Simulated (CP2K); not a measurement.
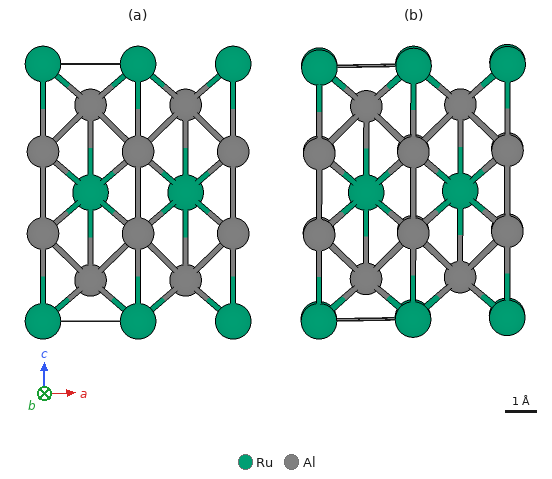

The structure of a crystal of Al₂Ru (set up in I4/mmm) before (left) and after (right) a relaxation, at one scale.

The picture is a ball-and-stick view of the conventional cell (2 times the calculation's cell), repeated 2 × 1 × 1 with one cell outlined, seen along the b axis. Lengths and directions refer to the drawn axes.

The run lets cell and atoms move.

Level of theory: Kohn-Sham DFT of a periodic cell, LDA, GTH-PADE with UZH-TZVP basis in CP2K.

Input file:
```
&GLOBAL
  PROJECT al2ru_vcrelax
  RUN_TYPE CELL_OPT
  PRINT_LEVEL LOW
&END GLOBAL
&FORCE_EVAL
  METHOD QS
  STRESS_TENSOR ANALYTICAL
  &DFT
    BASIS_SET_FILE_NAME BASIS_MOLOPT_UZH
    POTENTIAL_FILE_NAME GTH_POTENTIALS
    &MGRID
      CUTOFF 450
      REL_CUTOFF 60
      NGRIDS 4
    &END MGRID
    &QS
      METHOD GPW
      EPS_DEFAULT 1.0E-10
      EXTRAPOLATION USE_PREV_P
    &END QS
    &KPOINTS
      SCHEME MONKHORST-PACK 9 9 9
      GAMMA_CENTERED T
    &END KPOINTS
    &SCF
      SCF_GUESS ATOMIC
      EPS_SCF 1.0E-6
      MAX_SCF 100
      ADDED_MOS 15
      CHOLESKY OFF
      EPS_EIGVAL 1.0E-7
      &DIAGONALIZATION ON
        ALGORITHM STANDARD
      &END DIAGONALIZATION
      &MIXING ON
        METHOD BROYDEN_MIXING
        ALPHA 0.4
        BETA 1.5
        NBUFFER 8
      &END MIXING
      &SMEAR ON
        METHOD FERMI_DIRAC
        ELECTRONIC_TEMPERATURE [K] 300.557
      &END SMEAR
    &END SCF
    &XC
      &XC_FUNCTIONAL
        &LDA_X
        &END LDA_X
        &LDA_C_PW
        &END LDA_C_PW
      &END XC_FUNCTIONAL
    &END XC
    &PRINT
      &KPOINTS ON
      &END KPOINTS
      &MULLIKEN ON
        &EACH
          CELL_OPT 0
        &END EACH
        ADD_LAST NUMERIC
      &END MULLIKEN
      &MO ON
        ENERGIES T
        OCCUPATION_NUMBERS T
        &EACH
          QS_SCF 0
          CELL_OPT 0
        &END EACH
        ADD_LAST NUMERIC
      &END MO
      &LOWDIN ON
        &EACH
          CELL_OPT 0
        &END EACH
        ADD_LAST NUMERIC
      &END LOWDIN
      &HIRSHFELD ON
        SHAPE_FUNCTION DENSITY
        &EACH
          CELL_OPT 0
        &END EACH
        ADD_LAST NUMERIC
      &END HIRSHFELD
    &END PRINT
  &END DFT
  &SUBSYS
    &CELL
      ABC 4.7637667558 4.7637667558 4.7637667558
      ALPHA_BETA_GAMMA 141.7584561368 141.7584561359 55.1928115991
      PERIODIC XYZ
    &END CELL
    &COORD
      SCALED
      Ru  0.0000000000 0.0000000000 0.0000000000
      Al  0.3407978100 0.3407978100 0.0000000000
      Al  0.6592021900 0.6592021900 0.0000000000
    &END COORD
    &KIND Ru
      BASIS_SET TZVP-MOLOPT-PBE-GTH-q16
      POTENTIAL GTH-PADE-q16
    &END KIND
    &KIND Al
      BASIS_SET TZVP-MOLOPT-PBE-GTH-q3
      POTENTIAL GTH-PADE-q3
    &END KIND
    &PRINT
      &ATOMIC_COORDINATES ON
      &END ATOMIC_COORDINATES
      &CELL ON
      &END CELL
    &END PRINT
  &END SUBSYS
  &PRINT
    &FORCES ON
    &END FORCES
    &STRESS_TENSOR ON
    &END STRESS_TENSOR
  &END PRINT
&END FORCE_EVAL
&MOTION
  &CELL_OPT
    OPTIMIZER BFGS
    MAX_ITER 40
    MAX_FORCE [eV*angstrom^-1] 0.02
    RMS_FORCE [eV*angstrom^-1] 0.02
    MAX_DR 1.0E-2
    RMS_DR 1.0E-2
    EXTERNAL_PRESSURE [bar] 0.0
    PRESSURE_TOLERANCE [bar] 500
    KEEP_SPACE_GROUP T
  &END CELL_OPT
  &PRINT
    &TRAJECTORY ON
    &END TRAJECTORY
    &CELL ON
    &END CELL
    &FORCES ON
    &END FORCES
    &STRESS ON
    &END STRESS
    &RESTART OFF
    &END RESTART
    &RESTART_HISTORY OFF
    &END RESTART_HISTORY
  &END PRINT
&END MOTION
```

Run as
```bash
OMP_NUM_THREADS=1 cp2k.psmp -i al2ru_vcrelax.inp -o al2ru_vcrelax.out
```

**Describe what moved and what it gained.**

After 13 geometry steps the energy has fallen by 1.8 meV per atom. The largest force component goes from 0.05 to 0.0017 eV/Å. The largest moves relative to the cell, 0.005 Å, are those of Al atoms. Ru stays in place. The volume changes by −3.0 %, with a 3.121 → 3.089 Å (−1.0 %), b 3.121 → 3.104 Å (−0.5 %), c 8.444 → 8.320 Å (−1.5 %), α 90.0° → 88.9°, β 90.0° → 88.9°. Some distances before and after: Al–Al 2.687 → 2.620 Å, Al–Ru 2.584 → 2.531 Å, Al–Ru 2.878 → 2.830 Å, Al–Al 2.687 → 2.653 Å. Within 0.06 Å the space group is I4/mmm at the start and C2/m at the end; at a tighter tolerance it can be lower.

Run time: the LDA cell relaxation behind this (3 atoms in its input) took 28 min on one thread of Arm Neoverse V2. The host was shared, so the time is rough.
